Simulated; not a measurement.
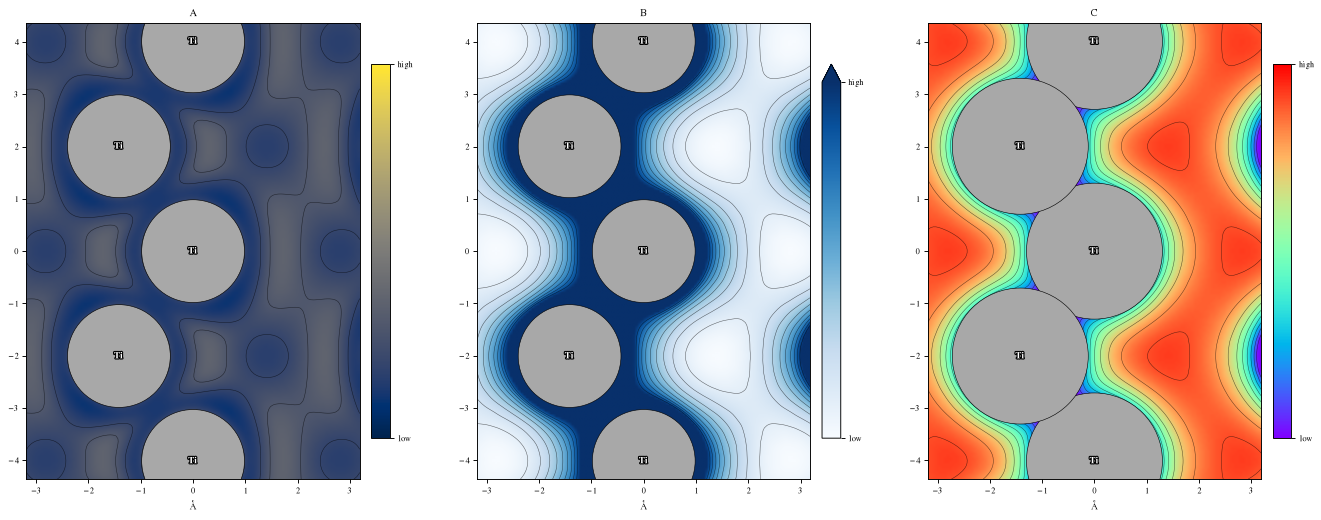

Ti: 3 fields on the (011) plane of the conventional cell, with unlabelled colour scales. Grey discs cover the atomic cores.

Space group Fd-3m; a cell that goes back to a database of computed crystals (as listed there, or changed since), not necessarily the ambient phase; computed without spin polarisation.

These are results of an electronic-structure code, DFT PBE, scalar-relativistic, plane waves, PAW, not measurements.

```xyz
8
Lattice="5.6731 0.0000 0.0000 0.0000 5.6731 0.0000 0.0000 0.0000 5.6731" Properties=species:S:1:pos:R:3 pbc="T T T"
Ti    0.0000    0.0000    0.0000
Ti    2.8366    2.8366    0.0000
Ti    2.8366    0.0000    2.8366
Ti    0.0000    2.8366    2.8366
Ti    1.4183    1.4183    1.4183
Ti    4.2548    4.2548    1.4183
Ti    4.2548    1.4183    4.2548
Ti    1.4183    4.2548    4.2548
```

### The panels show electron localisation function, electrostatic potential energy of an electron and valence pseudo-density in some order. Assign them.

Panel A: electron localisation function. Panel B: valence pseudo-density. Panel C: electrostatic potential energy of an electron (low next to the atoms, rising into the space between them).

The PBE cell relaxation behind this (2 atoms in its input) needed 7.2 s (wall time) on one thread of Intel Xeon Platinum 8375C (Ice Lake), with a peak memory of 0.42 GiB. Launch command: `dft run input.yaml --threads 1 --pin off --max-ram 2560MiB --backend cpu --events-out ev --progress --plain --runs-dir out`. The host was shared, so the time is rough. The program was a development build.
